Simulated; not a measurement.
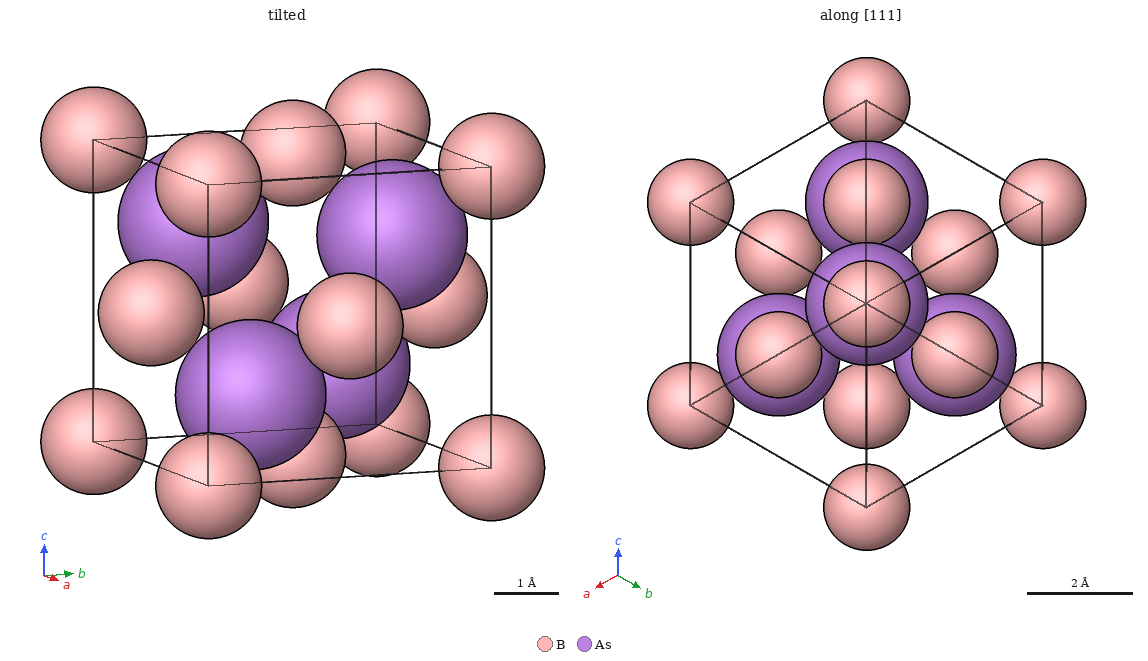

Crystal structure, space-filling style, seen slightly off an axis and along [111]. The conventional unit cell is outlined; an atom on or near a face, edge or corner is repeated at each equivalent position. Cell: a = 4.784 Å, b = 4.784 Å, c = 4.784 Å, α = 90.00°, β = 90.00°, γ = 90.00°.

Summary of the structure:

- The solid is BAs.
- Space group: F-43m (No. 216). Lattice: face-centred cubic.
- Among the common structure types it is zinc blende (sphalerite type).
- Counting shared atoms by their share gives 4 B, 4 As, or 8 atoms.
- B is coordinated by four As in a tetrahedral arrangement at about 2.1 Å. Each As atom has four B in a tetrahedral arrangement at about 2.1 Å around it.

The model was built from a structure as deposited in the Crystallography Open Database. Atoms and cell were optimised with DFT, r2SCAN, plane waves, PAW.

Timing: the r2SCAN relaxation behind this (2 atoms in its input) took 6 s (wall time) on 2 threads (processor not recorded). Command: `dft run input.yaml --threads 2 --pin off --max-ram 2211MiB --backend cpu --events-out ev --progress --plain --runs-dir out`. The program was a development build.
